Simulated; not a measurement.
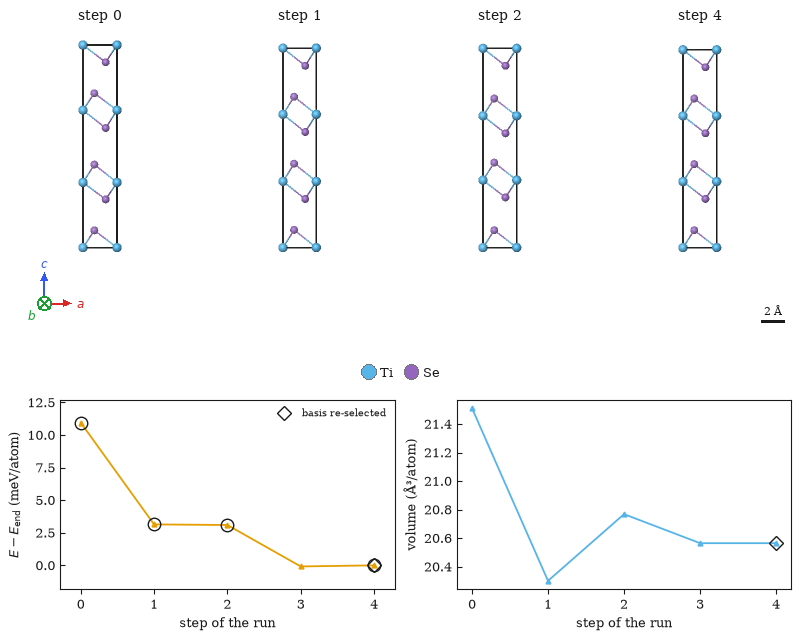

Frames of a relaxation of crystalline TiSe₂ (set up in P-3m1) (coarse preliminary run), marked on the history of the run. The picture is a ball-and-stick view of the cell of the calculation, seen along the b axis.

Case: 1 of 1 Li taken out, relaxed.

Level of theory: DFT PBE+D3(BJ), scalar-relativistic, plane waves, PAW.

The input:
```yaml
crystal:
  lattice:
    - [3.5134745057, 0.0, 0.0]
    - [-1.7567372528, 3.0427581775, 0.0]
    - [0.0, 0.0, 18.1087879813]
  atoms:
    - { symbol: Ti, position: [0.0, 0.0, 0.0] }
    - { symbol: Ti, position: [0.0, 0.0, 0.3214976776] }
    - { symbol: Ti, position: [0.0, 0.0, 0.6785023224] }
    - { symbol: Se, position: [0.3333333333, 0.6666666667, 0.4099063101] }
    - { symbol: Se, position: [0.6666666667, 0.3333333333, 0.5900936899] }
    - { symbol: Se, position: [0.3333333333, 0.6666666667, 0.7620501947] }
    - { symbol: Se, position: [0.6666666667, 0.3333333333, 0.2379498053] }
    - { symbol: Se, position: [0.3333333333, 0.6666666667, 0.0850496845] }
    - { symbol: Se, position: [0.6666666667, 0.3333333333, 0.9149503155] }
basis:
  ecutwfc: 420
kpoints:
  mp_grid: { grid: [6, 6, 1] }
hamiltonian:
  xc: pbe
  dispersion: d3bj
scf:
  occupations: { method: gaussian, width: 0.1 }
output:
  forces: true
  stress: true
  eigenvalues: true
relax:
  adjacent_minimum: "off"
  f_tol: 0.0325
  max_steps: 70
  cell: { stress_tol: 0.24 }
```

Launched with:
```bash
dft run input.yaml --threads 2 --pin off --max-ram 5120MiB --backend cpu --events-out ev --progress --plain --runs-dir out
```

### Describe the path.

Over 3 accepted moves (4 points after the start) the energy falls by 11.0 meV per atom. Largest force component: 0.54 eV/Å at the start, 0.021 eV/Å at the end. Pressure: −1.48 GPa at the start and 0.10 GPa at the end. The SCF was repeated once at an unchanged geometry on a basis and grid sized afresh for the cell, which shifted the energy by 0.1 meV per atom at most. The largest moves relative to the cell, 0.22 Å, are those of Ti2 and Ti3. Ti2 goes along +c. By element the largest moves are Ti 0.22 Å, Se 0.21 Å. Cell: a = b 3.513 → 3.477 Å (−1.0 %), c 18.109 → 17.679 Å (−2.4 %). Volume −4.4 %. Near-neighbour distances that change, for instance: Ti2–Se4 2.584 → 2.539 Å, Ti2–Se7 2.531 → 2.539 Å, Ti1–Se8 2.547 → 2.540 Å. The space group stays P-3m1 (No. 164). Energy changes below include the shifts from bases selected anew. From step 0 to 1: Ti and Se atoms move most (0.19 Å), volume −5.6 %, energy −7.8 meV per atom. From step 1 to 2: Se atoms move most (0.14 Å), volume +2.3 %, energy 0.0 meV per atom. From step 2 to 4: Se atoms move most (0.10 Å), volume −1.0 %, energy −3.1 meV per atom.

Time and hardware: the PBE+D3(BJ) cell relaxation behind this (9 atoms in its input) needed 14 s on 2 threads of Arm Neoverse V2, with a peak memory of 0.56 GiB. The host was shared, and the program was a development build.
